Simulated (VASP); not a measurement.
## HgTe: a changed input and its effect

System: HgTe (2 atoms in the cell).
Method of the first run: Kohn-Sham DFT of a periodic cell, PBE with D4, VASP PAW PBE potentials, recommended, no spin polarisation (VASP 6.6.1).

The structure derives from an entry of the Crystallography Open Database. 

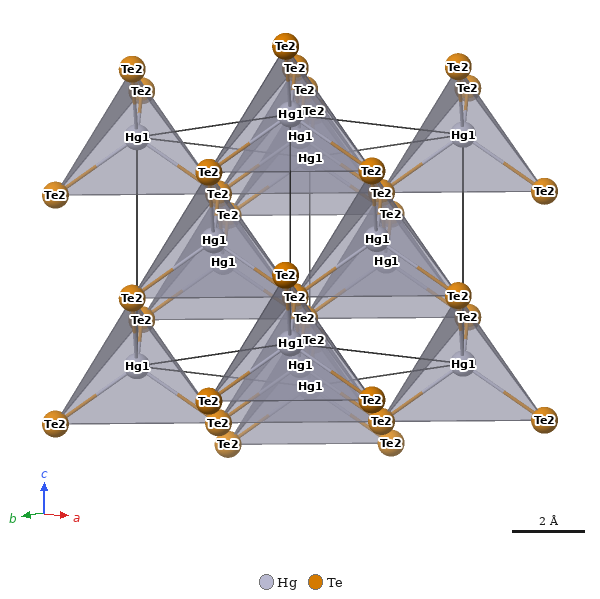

Fig. 1: The starting structure (polyhedral view of the cell 4 times as large as that of the calculation, set on its symmetry axes, seen at an oblique angle; polyhedra are completed across the faces of the cell; atoms are numbered from 1 in the order of the input).

INCAR, the first run:
```
PREC = Accurate
ENCUT = 600
EDIFF = 1E-7
ISMEAR = -1
SIGMA = 0.05
LREAL = F
LASPH = T
NELM = 100
ALGO = Normal
ISIF = 3
LWAVE = F
LCHARG = F
GGA = PE
IVDW = 13
IBRION = 2
NSW = 40
EDIFFG = -0.02
```

KPOINTS, the first run:
```
Automatic mesh
0
Gamma
  7 7 7
```

POSCAR, the first run:
```
HgTe
1.0
    0.0000000000      3.2145000000      3.2145000000
    3.2145000000      0.0000000000      3.2145000000
    3.2145000000      3.2145000000      0.0000000000
Hg Te
1 1
Direct
    0.0000000000      0.0000000000      0.0000000000
    0.7500000000      0.7500000000      0.7500000000
```

Launched with:
```bash
cat potpaw_PBE.64/Hg/POTCAR potpaw_PBE.64/Te/POTCAR > POTCAR
mpirun -np 1 vasp_std > vasp.out
```

Hardware: 1 thread of Intel Xeon (Sapphire Rapids), 64 GiB of memory available, shared host.

OSZICAR and lines of OUTCAR (the first run):
```
N       E                     dE             d eps       ncg     rms          rms(c)
DAV:   1     0.116037264770E+03    0.11604E+03   -0.88927E+03   520   0.135E+03
DAV:   2     0.109976840293E+01   -0.11494E+03   -0.10873E+03   550   0.281E+02
DAV:   3    -0.371886492745E+01   -0.48186E+01   -0.47854E+01   650   0.599E+01
DAV:   4    -0.376739623728E+01   -0.48531E-01   -0.48515E-01   684   0.542E+00
DAV:   5    -0.376762089200E+01   -0.22465E-03   -0.22465E-03   635   0.308E-01    0.795E+00
DAV:   6    -0.356025926591E+01    0.20736E+00   -0.50768E-01   590   0.107E+01    0.628E+00
DAV:   7    -0.355270944448E+01    0.75498E-02   -0.11760E-01   585   0.276E+00    0.225E+00
[...]
DAV:   2    -0.363418062600E+01    0.63799E-01   -0.16958E-01   550   0.625E+00    0.611E-01
DAV:   3    -0.362795192718E+01    0.62287E-02   -0.19222E-02   540   0.133E+00    0.596E-01
DAV:   4    -0.362710309921E+01    0.84883E-03   -0.22230E-03   555   0.420E-01    0.873E-02
DAV:   5    -0.362703128617E+01    0.71813E-04   -0.35671E-04   563   0.246E-01    0.886E-02
DAV:   6    -0.362704347815E+01   -0.12192E-04   -0.69586E-05   560   0.875E-02    0.361E-02
DAV:   7    -0.362704006234E+01    0.34158E-05   -0.11650E-05   585   0.442E-02    0.646E-03
DAV:   8    -0.362704102374E+01   -0.96140E-06   -0.16081E-06   580   0.103E-02    0.366E-03
DAV:   9    -0.362704112988E+01   -0.10614E-06   -0.96709E-08   490   0.263E-03    0.151E-03
DAV:  10    -0.362704114958E+01   -0.19703E-07   -0.28701E-08   355   0.119E-03
   3 F= -.43599826E+01 E0= -.43596076E+01  d E =-.283250E-01
[... from OUTCAR:]
  energy without entropy =       -3.62629103  energy(sigma->0) =       -3.62666609
 E-fermi :   2.7425     XC(G=0):  -8.5668     alpha+bet : -7.3353
  external pressure =        0.08 kB  Pullay stress =        0.00 kB
  free  energy   TOTEN  =        -4.3599826481 eV
  energy  without entropy=       -4.3592325318  energy(sigma->0) =       -4.35960759
```

The input of the second run differs as follows (lines with − go, lines with + come):
```diff
-EDIFF = 1E-7
+EDIFF = 1E-6
-NELM = 100
+NELM = 80
-IVDW = 13
+LUSE_VDW = T
+IVDW_NL = 2
+BPARAM = 10.0
+CPARAM = 0.0093
-EDIFFG = -0.02
+EDIFFG = -0.01
```

Predict how the results change.

The total energies belong to different models, so their difference says nothing on which is more stable or more accurate. The volume per atom goes from 35.09 to 35.97 Å³. The SCF takes 31 iterations over all geometry steps against 37. On the same kind of shared host the second run took about 5.1 times as long.

OSZICAR and lines of OUTCAR (the second run):
```
N       E                     dE             d eps       ncg     rms          rms(c)
DAV:   1     0.116222997436E+03    0.11622E+03   -0.88816E+03   520   0.135E+03
DAV:   2     0.174185064470E+01   -0.11448E+03   -0.10816E+03   550   0.280E+02
DAV:   3    -0.306263493510E+01   -0.48045E+01   -0.47678E+01   650   0.598E+01
DAV:   4    -0.311021074630E+01   -0.47576E-01   -0.47560E-01   684   0.537E+00
DAV:   5    -0.311042505883E+01   -0.21431E-03   -0.21431E-03   630   0.300E-01    0.794E+00
DAV:   6    -0.289721988580E+01    0.21321E+00   -0.53208E-01   585   0.111E+01    0.632E+00
DAV:   7    -0.288941163974E+01    0.78082E-02   -0.11558E-01   585   0.276E+00    0.233E+00
[...]
       N       E                     dE             d eps       ncg     rms          rms(c)
DAV:   1    -0.308645188202E+01   -0.14658E+00   -0.28363E+00   565   0.203E+01    0.262E+00
DAV:   2    -0.296032041696E+01    0.12613E+00   -0.34227E-01   550   0.881E+00    0.816E-01
DAV:   3    -0.294848974379E+01    0.11831E-01   -0.38212E-02   540   0.181E+00    0.796E-01
DAV:   4    -0.294689281434E+01    0.15969E-02   -0.42358E-03   550   0.574E-01    0.121E-01
DAV:   5    -0.294675492654E+01    0.13789E-03   -0.65827E-04   545   0.331E-01    0.125E-01
DAV:   6    -0.294677127614E+01   -0.16350E-04   -0.12760E-04   555   0.120E-01    0.524E-02
DAV:   7    -0.294676496298E+01    0.63132E-05   -0.16965E-05   545   0.519E-02    0.995E-03
DAV:   8    -0.294676583953E+01   -0.87655E-06   -0.17191E-06   428   0.112E-02
   3 F= -.29467658E+01 E0= -.29463765E+01  d E =-.588000E-01
[... from OUTCAR:]
  free energy    TOTEN  =        -2.94676584 eV
  energy without entropy =       -2.94598708  energy(sigma->0) =       -2.94637646
 E-fermi :   2.4781     XC(G=0):  -8.5734     alpha+bet : -7.1556
  free  energy   TOTEN  =        -2.9467658395 eV
  energy  without entropy=       -2.9459870768  energy(sigma->0) =       -2.94637646
```

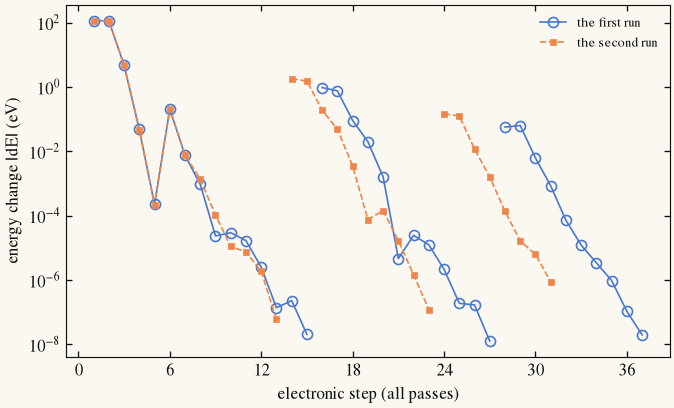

Fig. 2: Convergence of the two runs: energy change |dE| against the electronic step. A break in a curve parts two SCF passes. The first run takes 37 steps in all, and the second run takes 31.

The two runs side by side:

```tsv
quantity	the first run	the second run
outcome	converged	converged
free energy per atom (eV)	−2.1800	−1.4734
gap on the mesh (eV)	0.00	0.00
pressure (GPa)	0.01	0.01
volume per atom (Å³)	35.09	35.97
largest force (eV/Å)	0.000	0.000
SCF iterations	37	31
irreducible k-points	20	20
```

For both runs: Spin–orbit coupling is left out, which matters for Hg. The volume changed by more than 5 % on the plane waves of the start, so the result carries a basis error; a second relaxation from the end is advised.

Cost: of two timed runs behind this (inputs of 2 atoms), the shorter took 32 s of wall time and the longer 2.7 min, on one MPI rank of Intel Xeon Platinum 8488C (Sapphire Rapids). Of these: PBE+D4 cell relaxation, 32 s. The machines were shared with other jobs, which can slow a run.
